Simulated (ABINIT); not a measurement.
**Run report: BaZrO₃, Bethe–Salpeter calculation (part 2 of 2)**

The same run, continued: BaZrO₃ (Pm-3m, 5 atoms in the cell); Kohn-Sham DFT of a periodic cell, PBE, PseudoDojo NC SR PBE v0.4.1 standard, BSE, no spin polarisation (ABINIT 10.8.3); cutoff 1142.88 eV, 4×4×4 k-mesh, fixed occupations. The structure derives from an entry of the Crystallography Open Database.

Geometry of the input (Å; fractional positions):
```
4.2289  0.0000  0.0000
0.0000  4.2289  0.0000
0.0000  0.0000  4.2289
Ba 0.0000  0.0000  0.0000
Zr 0.5000  0.5000  0.5000
O  0.5000  0.5000  0.0000
O  0.5000  0.0000  0.5000
O  0.0000  0.5000  0.5000
```

Log, continued
```
 Mean square residual over all n,k,spin=   14.035E-17; max=  12.360E-15
 reduced coordinates (array xred) for    5 atoms
       0.000000000000      0.000000000000      0.000000000000
       0.500000000000      0.500000000000      0.500000000000
       0.500000000000      0.500000000000      0.000000000000
       0.500000000000      0.000000000000      0.500000000000
       0.000000000000      0.500000000000      0.500000000000
 rms dE/dt=  0.0000E+00; max dE/dt=  0.0000E+00; dE/dt below (all hartree)
    1       0.000000000000      0.000000000000      0.000000000000
    2       0.000000000000      0.000000000000      0.000000000000
    3       0.000000000000      0.000000000000      0.000000000000
    4       0.000000000000      0.000000000000      0.000000000000
    5       0.000000000000      0.000000000000      0.000000000000

 cartesian coordinates (angstrom) at end:
    1      0.00000000000000     0.00000000000000     0.00000000000000
    2      2.11446020500000     2.11446020500000     2.11446020500000
    3      2.11446020500000     2.11446020500000     0.00000000000000
    4      2.11446020500000     0.00000000000000     2.11446020500000
    5      0.00000000000000     2.11446020500000     2.11446020500000

 cartesian forces (hartree/bohr) at end:
    1     -0.00000000000000    -0.00000000000000    -0.00000000000000
    2     -0.00000000000000    -0.00000000000000    -0.00000000000000
    3     -0.00000000000000    -0.00000000000000    -0.00000000000000
    4     -0.00000000000000    -0.00000000000000    -0.00000000000000
    5     -0.00000000000000    -0.00000000000000    -0.00000000000000
 frms,max,avg= 0.0000000E+00 0.0000000E+00   0.000E+00  0.000E+00  0.000E+00 h/b

 cartesian forces (eV/Angstrom) at end:
    1     -0.00000000000000    -0.00000000000000    -0.00000000000000
    2     -0.00000000000000    -0.00000000000000    -0.00000000000000
    3     -0.00000000000000    -0.00000000000000    -0.00000000000000
    4     -0.00000000000000    -0.00000000000000    -0.00000000000000
    5     -0.00000000000000    -0.00000000000000    -0.00000000000000
 frms,max,avg= 0.0000000E+00 0.0000000E+00   0.000E+00  0.000E+00  0.000E+00 e/A
 length scales=  1.889726125908  1.889726125908  1.889726125908 bohr
              =  1.000000000000  1.000000000000  1.000000000000 angstroms
 Fermi (or HOMO) energy (hartree) =   0.22660   Average Vxc (hartree)=  -0.39878
 Eigenvalues (hartree) for nkpt=  10  k points:
 kpt#   1, nband= 20, wtk=  0.01563, kpt=  0.0000  0.0000  0.0000 (reduced coord)
  -1.50744   -0.70575   -0.70368   -0.70368   -0.70368   -0.37085   -0.35990   -0.35990
  -0.15875   -0.15875   -0.15875    0.17216    0.17216    0.17216    0.19188    0.19188
   0.19188    0.21783    0.21783    0.21783
 prteigrs : prtvol=0 or 1, do not print more k-points.

--- !EnergyTerms
iteration_state     : {dtset: 1, }
comment             : Components of total free energy in Hartree
kinetic             :  5.40398273301572E+01
hartree             :  2.51187155178450E+01
xc                  : -2.93629306584778E+01
Ewald energy        : -9.81147614384239E+01
psp_core            :  5.02667555082145E+00
local_psp           : -8.65561320457237E+01
non_local_psp       :  1.16274698430308E+00
total_energy        : -1.28685858759499E+02
total_energy_eV     : -3.50172060710047E+03
band_energy         : -8.80979721904168E+00
...

 Cartesian components of stress tensor (hartree/bohr^3)
  sigma(1 1)= -7.10173673E-08  sigma(3 2)=  0.00000000E+00
  sigma(2 2)= -7.10173673E-08  sigma(3 1)=  0.00000000E+00
  sigma(3 3)= -7.10173673E-08  sigma(2 1)=  0.00000000E+00

-Cartesian components of stress tensor (GPa)         [Pressure=  2.0894E-03 GPa]
- sigma(1 1)= -2.08940308E-03  sigma(3 2)=  0.00000000E+00
- sigma(2 2)= -2.08940308E-03  sigma(3 1)=  0.00000000E+00
- sigma(3 3)= -2.08940308E-03  sigma(2 1)=  0.00000000E+00

================================================================================
== DATASET  2 ==================================================================

--- !DatasetInfo
iteration_state: {dtset: 2, }
dimensions: {natom: 5, nkpt: 64, mband: 28, nsppol: 1, nspinor: 1, nspden: 1, mpw: 6677, }
cutoff_energies: {ecut:  42.0, pawecutdg:  -1.0, }
electrons: {nelect:   4.00000000E+01, charge:   0.00000000E+00, occopt:   1.00000000E+00, tsmear:   1.00000000E-02, }
meta: {optdriver: 0, ionmov: 0, optcell: 0, iscf: -2, paral_kgb: 0, }
...

 mkfilename : getden/=0, take file _DEN from output of DATASET   1.

 Exchange-correlation functional for the present dataset will be:
  GGA: Perdew-Burke-Ernzerhof functional - ixc=11
  J.P.Perdew, K.Burke, M.Ernzerhof, PRL 77, 3865 (1996)

 Real(R)+Recip(G) space primitive vectors, cartesian coordinates (Bohr,Bohr^-1):
 R(1)=  7.9915014  0.0000000  0.0000000  G(1)=  0.1251329  0.0000000  0.0000000
 R(2)=  0.0000000  7.9915014  0.0000000  G(2)=  0.0000000  0.1251329  0.0000000
 R(3)=  0.0000000  0.0000000  7.9915014  G(3)=  0.0000000  0.0000000  0.1251329
 Unit cell volume ucvol=  5.1037000E+02 bohr^3
 Angles (23,13,12)=  9.00000000E+01  9.00000000E+01  9.00000000E+01 degrees

 getcut: wavevector=  0.0000  0.0000  0.0000  ngfft=  48  48  48
         ecut(hartree)=     42.000   => boxcut(ratio)=   2.05884
--------------------------------------------------------------------------------

================================================================================
 Non-SCF case, kpt    1 (  0.02750  0.05250  0.07750), residuals and eigenvalues=
  6.03E-13  4.11E-13  5.34E-13  5.53E-13  2.03E-13  4.74E-13  8.50E-13  6.15E-13
  3.45E-13  1.52E-13  5.13E-13  5.00E-13  7.76E-13  7.44E-13  6.27E-13  6.30E-13
  3.93E-13  7.40E-13  1.52E-13  2.08E-13  4.73E-13  6.68E-13  3.77E-13  8.69E-13
  3.78E-13  1.08E-09  4.80E-06  1.60E-05
 -1.5074E+00 -7.0723E-01 -7.0398E-01 -7.0375E-01 -7.0238E-01 -3.7030E-01
 -3.5941E-01 -3.5867E-01 -1.5886E-01 -1.5864E-01 -1.5777E-01  1.6736E-01
  1.7068E-01  1.7107E-01  1.8641E-01  1.8794E-01  1.9223E-01  2.1072E-01
  2.1444E-01  2.1584E-01  3.4602E-01  3.4838E-01  3.4956E-01  4.0386E-01
  4.0394E-01  4.4415E-01  4.9343E-01  4.9888E-01
 prteigrs : prtvol=0 or 1, do not print more k-points.

--- !ResultsGS
iteration_state: {dtset: 2, }
comment   : Summary of ground state results
lattice_vectors:
- [  7.9915014,   0.0000000,   0.0000000, ]
- [  0.0000000,   7.9915014,   0.0000000, ]
- [  0.0000000,   0.0000000,   7.9915014, ]
lattice_lengths: [   7.99150,    7.99150,    7.99150, ]
lattice_angles: [ 90.000,  90.000,  90.000, ] # degrees, (23, 13, 12)
lattice_volume:   5.1037000E+02
convergence: {deltae:  0.000E+00, res2:  0.000E+00, residm:  9.996E-13, diffor:  0.000E+00, }
etotal    :  -1.28685859E+02
entropy   :   0.00000000E+00
fermie    :   2.26597255E-01
cartesian_stress_tensor: null
pressure_GPa: null
xred      :
- [  0.0000E+00,   0.0000E+00,   0.0000E+00, Ba]
- [  5.0000E-01,   5.0000E-01,   5.0000E-01, Zr]
- [  5.0000E-01,   5.0000E-01,   0.0000E+00,  O]
- [  5.0000E-01,   0.0000E+00,   5.0000E-01,  O]
- [  0.0000E+00,   5.0000E-01,   5.0000E-01,  O]
cartesian_forces: null
force_length_stats: {min: null, max: null, mean: null, }
...

 Integrated electronic density in atomic spheres:
 ------------------------------------------------
 Atom  Sphere_radius  Integrated_density
    1        2.00000          5.20454322
    2        2.00000          8.24876985
    3        2.00000          6.19575602
    4        2.00000          6.19575602
    5        2.00000          6.19575602
================================================================================

 ----iterations are completed or convergence reached----

 Mean square residual over all n,k,spin=   57.157E-14; max=  99.958E-14
 reduced coordinates (array xred) for    5 atoms
       0.000000000000      0.000000000000      0.000000000000
       0.500000000000      0.500000000000      0.500000000000
       0.500000000000      0.500000000000      0.000000000000
       0.500000000000      0.000000000000      0.500000000000
       0.000000000000      0.500000000000      0.500000000000

 cartesian coordinates (angstrom) at end:
    1      0.00000000000000     0.00000000000000     0.00000000000000
    2      2.11446020500000     2.11446020500000     2.11446020500000
    3      2.11446020500000     2.11446020500000     0.00000000000000
    4      2.11446020500000     0.00000000000000     2.11446020500000
    5      0.00000000000000     2.11446020500000     2.11446020500000
 length scales=  1.889726125908  1.889726125908  1.889726125908 bohr
              =  1.000000000000  1.000000000000  1.000000000000 angstroms
 Eigenvalues (hartree) for nkpt=  64  k points:
 kpt#   1, nband= 28, wtk=  0.01563, kpt=  0.0275  0.0525  0.0775 (reduced coord)
  -1.50743   -0.70723   -0.70398   -0.70375   -0.70238   -0.37030   -0.35941   -0.35867
  -0.15886   -0.15864   -0.15777    0.16736    0.17068    0.17107    0.18641    0.18794
   0.19223    0.21072    0.21444    0.21584    0.34602    0.34838    0.34956    0.40386
   0.40394    0.44415    0.49343    0.49888
 prteigrs : prtvol=0 or 1, do not print more k-points.

================================================================================
== DATASET  3 ==================================================================

--- !DatasetInfo
iteration_state: {dtset: 3, }
dimensions: {natom: 5, nkpt: 64, mband: 22, nsppol: 1, nspinor: 1, nspden: 1, mpw: 3069, }
cutoff_energies: {ecut:  25.0, pawecutdg:  -1.0, }
electrons: {nelect:   4.00000000E+01, charge:   0.00000000E+00, occopt:   1.00000000E+00, tsmear:   1.00000000E-02, }
meta: {optdriver: 99, bs_calctype: 1, bs_algorithm: 1, }
...

 mkfilename : getwfk/=0, take file _WFK from output of DATASET   2.

 mkfilename : getden/=0, take file _DEN from output of DATASET   1.

 Exchange-correlation functional for the present dataset will be:
  GGA: Perdew-Burke-Ernzerhof functional - ixc=11
  J.P.Perdew, K.Burke, M.Ernzerhof, PRL 77, 3865 (1996)

 Exciton: Calculation of dielectric properties by solving the Bethe-Salpeter equation
 in frequency domain and reciprocal space on a transitions basis set.
 Based on a program developed by L. Reining, V. Olevano, F. Sottile,
 S. Albrecht, and G. Onida. Incorporated in ABINIT by M. Giantomassi.

 Real(R)+Recip(G) space primitive vectors, cartesian coordinates (Bohr,Bohr^-1):
 R(1)=  7.9915014  0.0000000  0.0000000  G(1)=  0.1251329  0.0000000  0.0000000
 R(2)=  0.0000000  7.9915014  0.0000000  G(2)=  0.0000000  0.1251329  0.0000000
 R(3)=  0.0000000  0.0000000  7.9915014  G(3)=  0.0000000  0.0000000  0.1251329
 Unit cell volume ucvol=  5.1037000E+02 bohr^3
 Angles (23,13,12)=  9.00000000E+01  9.00000000E+01  9.00000000E+01 degrees

--- Pseudopotential description ------------------------------------------------
- pspini: atom type   1  psp file is ./Ba.upf
  56.00000  10.00000  171031                  znucl, zion, pspdat
12 -101130 2 -1 1958                          pspcod,pspxc,lmax,lloc,mmax
     nproj     2     2     2

- pspini: atom type   2  psp file is ./Zr.upf
  40.00000  12.00000  171031                  znucl, zion, pspdat
12 -101130 2 -1 1622                          pspcod,pspxc,lmax,lloc,mmax
     nproj     2     2     2

- pspini: atom type   3  psp file is ./O.upf
   8.00000   6.00000  171031                  znucl, zion, pspdat
12 -101130 2 -1 936                           pspcod,pspxc,lmax,lloc,mmax
     nproj     2     2     1

--------------------------------------------------------------------------------

 ==== K-mesh for the wavefunctions ====
 Number of points in the irreducible wedge :    64
 Reduced coordinates and weights :

     1)     2.75000000E-02  5.25000000E-02  7.75000000E-02       0.01563
     2)     2.77500000E-01  5.25000000E-02  7.75000000E-02       0.01563
     3)    -4.72500000E-01  5.25000000E-02  7.75000000E-02       0.01563
     4)    -2.22500000E-01  5.25000000E-02  7.75000000E-02       0.01563
   [... 60 further points ...]

 Together with 48 symmetry operations and time-reversal symmetry
 yields    64 points in the full Brillouin Zone.

 ==== Q-mesh for the screening function ====
 Number of points in the irreducible wedge :    10
 Reduced coordinates and weights :

     1)     0.00000000E+00  0.00000000E+00  0.00000000E+00       0.01563
     2)     2.50000000E-01  0.00000000E+00  0.00000000E+00       0.09375
     3)     5.00000000E-01  0.00000000E+00  0.00000000E+00       0.04688
     4)     2.50000000E-01  2.50000000E-01  0.00000000E+00       0.18750
     5)     5.00000000E-01  2.50000000E-01  0.00000000E+00       0.18750
     6)     5.00000000E-01  5.00000000E-01  0.00000000E+00       0.04688
     7)     2.50000000E-01  2.50000000E-01  2.50000000E-01       0.12500
     8)     5.00000000E-01  2.50000000E-01  2.50000000E-01       0.18750
     9)     5.00000000E-01  5.00000000E-01  2.50000000E-01       0.09375
    10)     5.00000000E-01  5.00000000E-01  5.00000000E-01       0.01563

 Together with 48 symmetry operations and time-reversal symmetry
 yields    64 points in the full Brillouin Zone.

 vcoul_init : cutoff-mode = AUXILIARY_FUNCTION
 q-points for optical limit:   1
     1)      0.000010    0.000020    0.000030
 setmesh: FFT mesh size selected  =    25x   25x   25
          total number of points  =        15625

 ==== Fundamental parameters for the solution of the Bethe-Salpeter equation: ====
 Algorithm: Direct diagonalization.
 Dimension of the v, W matrices,  npweps  = 179
 Cutoff for the wavefunctions,    npwwfn  = 2969
 Number of k-points in the IBZ,   nkibz   = 64
 Highest empty band included,     nband   = 22
 === Spin UP ===
 Number of resonant transitions          768
 Lowest occupied state                   15
 Highest occupied state                  20
 Lowest unoccupied state                 21
 Highest unoccupied state                22
 Minimum frequency [eV]           Emin    =   0.00
 Maximum frequency [eV]           Emax    =  13.00
 Frequency step [eV]              dE      =   0.05
 Lorentzian broadening [eV]       eta     =   0.20
 RPA L0 with KS energies and KS wavefunctions
 Scissors operator energy [eV] =          0.50
 Local fields effects (v term) included
 Excitonic effects (W term) included
 Only diagonal term W_GG included
 W is approximated with the model dielectric function
 Resonant-only calculation (Hermitian case)

 Calculating epsilon_Macro(q-->0,w), along the following directions:
 q = (  1.271887  0.000000  0.000000) [r.l.u.]
 q = (  0.000000  1.271887  0.000000) [r.l.u.]
 q = (  0.000000  0.000000  1.271887) [r.l.u.]
 q = (  1.271887  0.000000  0.000000) [r.l.u.]
 q = (  0.000000  1.271887  0.000000) [r.l.u.]
 q = (  0.000000  0.000000  1.271887) [r.l.u.]
 Number of electrons calculated from density =   39.9970; Expected =   40.0000
 average of density, n =  0.078369
 r_s =    1.4496
 omega_plasma =   27.0039 [eV]

 Direct diagonalization of the resonant excitonic Hamiltonian, Matrix size= 768
 Excitonic eigenvalues in eV up to n=   32
   3.49187   3.53529   3.55970   3.63054   3.65501   3.69510   3.70205   3.74721
   3.81647   3.90179   3.90682   3.94646   3.95951   3.98627   3.99557   4.04412
   4.08345   4.09188   4.12569   4.14496   4.15835   4.16771   4.17425   4.18409
   4.22061   4.23189   4.26663   4.29386   4.29748   4.30954   4.32533   4.33652

 First excitonic eigenvalue=    3.49 [eV]
 Last  excitonic eigenvalue=    8.77 [eV]

 GW  direct gap       4.04  0.00 [eV]
 EXC direct gap       3.49  0.00 [eV]
 EXC binding energy   0.55  0.00 [eV]

 Excitonic eigenvalues up to the GW energy gap [eV]
  1 (  3.49  0.00)
  2 (  3.54  0.00)
  3 (  3.56  0.00)
  4 (  3.63  0.00)
  5 (  3.66  0.00)
  6 (  3.70  0.00)
  7 (  3.70  0.00)
  8 (  3.75  0.00)
  9 (  3.82  0.00)
 10 (  3.90  0.00)
 11 (  3.91  0.00)
 12 (  3.95  0.00)
 13 (  3.96  0.00)
 14 (  3.99  0.00)
 15 (  4.00  0.00)

 Macroscopic dielectric function:
 omega [eV] <KS_RPA_nlf>  <GW_RPA_nlf>  <BSE>
   0.0000   2.0687   0.0000   1.9761   0.0000   2.1612   0.0000
   0.0500   2.0688   0.0008   1.9761   0.0006   2.1613   0.0010
   0.1000   2.0691   0.0016   1.9764   0.0012   2.1617   0.0021
   0.1500   2.0696   0.0024   1.9767   0.0018   2.1623   0.0031
   0.2000   2.0703   0.0032   1.9773   0.0024   2.1632   0.0041
   0.2500   2.0712   0.0040   1.9779   0.0030   2.1644   0.0052
   0.3000   2.0723   0.0048   1.9788   0.0036   2.1658   0.0062
   0.3500   2.0736   0.0057   1.9797   0.0042   2.1675   0.0073
   0.4000   2.0751   0.0065   1.9809   0.0049   2.1694   0.0084
   0.4500   2.0768   0.0073   1.9821   0.0055   2.1716   0.0095

 Writing KS-RPA macroscopic dielectric function without local fields to file: runo_DS3_RPA_NLF_MDF
 Writing GW-RPA macroscopic dielectric function without local fields to file: runo_DS3_GW_NLF_MDF
 Writing EXC Macroscopic dielectric function to file: runo_DS3_EXC_MDF

== END DATASET(S) ==============================================================
================================================================================

 -outvars: echo values of variables after computation  --------
            acell      1.8897261259E+00  1.8897261259E+00  1.8897261259E+00 Bohr
           etotal1    -1.2868585876E+02
           etotal3     0.0000000000E+00
            fcart1    -0.0000000000E+00 -0.0000000000E+00 -0.0000000000E+00
                      -0.0000000000E+00 -0.0000000000E+00 -0.0000000000E+00
                      -0.0000000000E+00 -0.0000000000E+00 -0.0000000000E+00
                      -0.0000000000E+00 -0.0000000000E+00 -0.0000000000E+00
                      -0.0000000000E+00 -0.0000000000E+00 -0.0000000000E+00
            fcart3     0.0000000000E+00  0.0000000000E+00  0.0000000000E+00
                       0.0000000000E+00  0.0000000000E+00  0.0000000000E+00
                       0.0000000000E+00  0.0000000000E+00  0.0000000000E+00
                       0.0000000000E+00  0.0000000000E+00  0.0000000000E+00
                       0.0000000000E+00  0.0000000000E+00  0.0000000000E+00
            rprim      4.2289204100E+00  0.0000000000E+00  0.0000000000E+00
                       0.0000000000E+00  4.2289204100E+00  0.0000000000E+00
                       0.0000000000E+00  0.0000000000E+00  4.2289204100E+00
           strten1    -7.1017367270E-08 -7.1017367270E-08 -7.1017367265E-08
                       0.0000000000E+00  0.0000000000E+00  0.0000000000E+00
           strten3     0.0000000000E+00  0.0000000000E+00  0.0000000000E+00
                       0.0000000000E+00  0.0000000000E+00  0.0000000000E+00
           xangst      0.0000000000E+00  0.0000000000E+00  0.0000000000E+00
                       2.1144602050E+00  2.1144602050E+00  2.1144602050E+00
                       2.1144602050E+00  2.1144602050E+00  0.0000000000E+00
                       2.1144602050E+00  0.0000000000E+00  2.1144602050E+00
                       0.0000000000E+00  2.1144602050E+00  2.1144602050E+00
             xred      0.0000000000E+00  0.0000000000E+00  0.0000000000E+00
                       5.0000000000E-01  5.0000000000E-01  5.0000000000E-01
                       5.0000000000E-01  5.0000000000E-01  0.0000000000E+00
                       5.0000000000E-01  0.0000000000E+00  5.0000000000E-01
                       0.0000000000E+00  5.0000000000E-01  5.0000000000E-01
 Calculation completed.
```

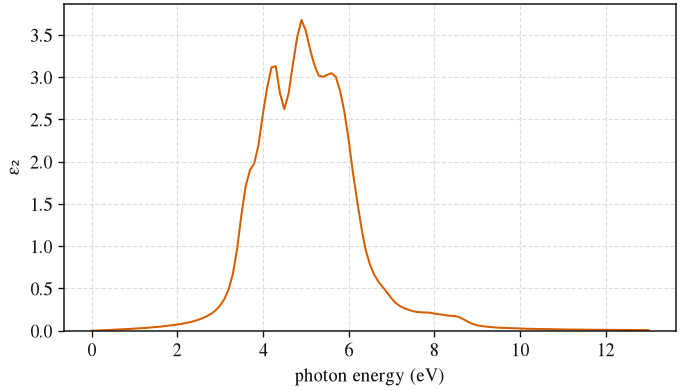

**Figure 1.** Imaginary part of the dielectric function (first component that the program prints). The highest peak, 3.7, lies at 4.90 eV.

Cost: the ABINIT run behind this (5 atoms in its input) took 9.5 min of wall time on one thread of Arm Neoverse V1. Command: `abinit run.abi > log 2>&1`. The host was shared with other jobs, which can slow a run.
